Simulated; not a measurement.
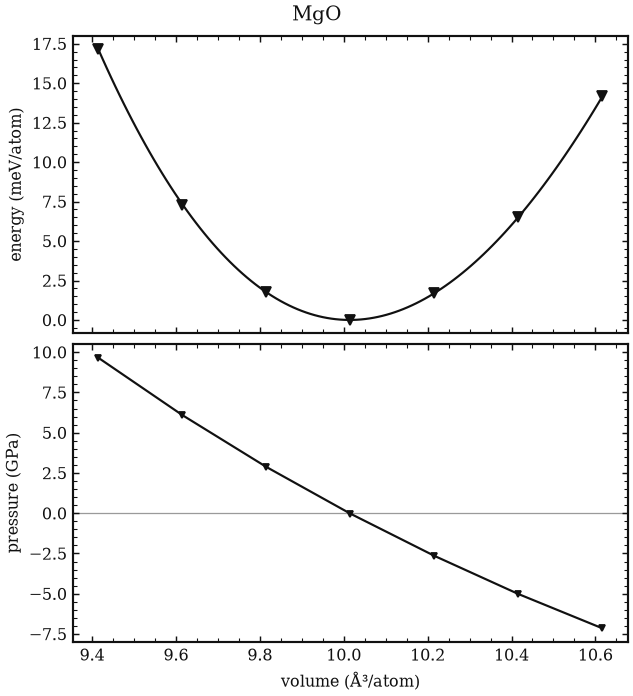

The figure shows the energy and pressure against volume for MgO, space group P-6m2 (No. 187).

The given structure:
```
Mg O
1.0
     2.93802    0.00000    0.00000
    -1.46901    2.54440    0.00000
     0.00000    0.00000    2.67968
Mg O
1 1
Direct
  0.00000 0.00000 0.00000
  0.33333 0.66667 0.50000
```

How it was computed, with an electronic-structure code: plane-wave DFT, no spin polarisation; energies at scaled volumes of the given cell, shape and fractions fixed, counted from the fit's minimum, third-order Birch-Murnaghan fit. Level: PBE.

```tsv
setting	value
k mesh	10×10×10
occupations	Fermi–Dirac
smearing width	0.05 eV
potentials	built-in PAW
wave cutoff	420 eV
density cutoff	1680 eV
```

**Give the fitted equation-of-state parameters.**

A third-order Birch–Murnaghan fit gives V0 = 10.01 Å³/atom, B0 = 138 GPa and B′ = 4.1.

**How does the pressure vary with volume?**

It falls from 9.65 GPa at volume 9.41 Å³/atom to −7.15 GPa at 10.62 Å³/atom, and changes sign near 10.01 Å³/atom.

Caveats: the atomic fractions, and in a volume scan the shape, are frozen while scaling, which makes layered, chain and framework solids too stiff.

The PBE equation of state behind this (2 atoms in its input) took 12 s of wall time on 2 threads of Arm Neoverse N1. The host was shared with other jobs. The program was a development build.
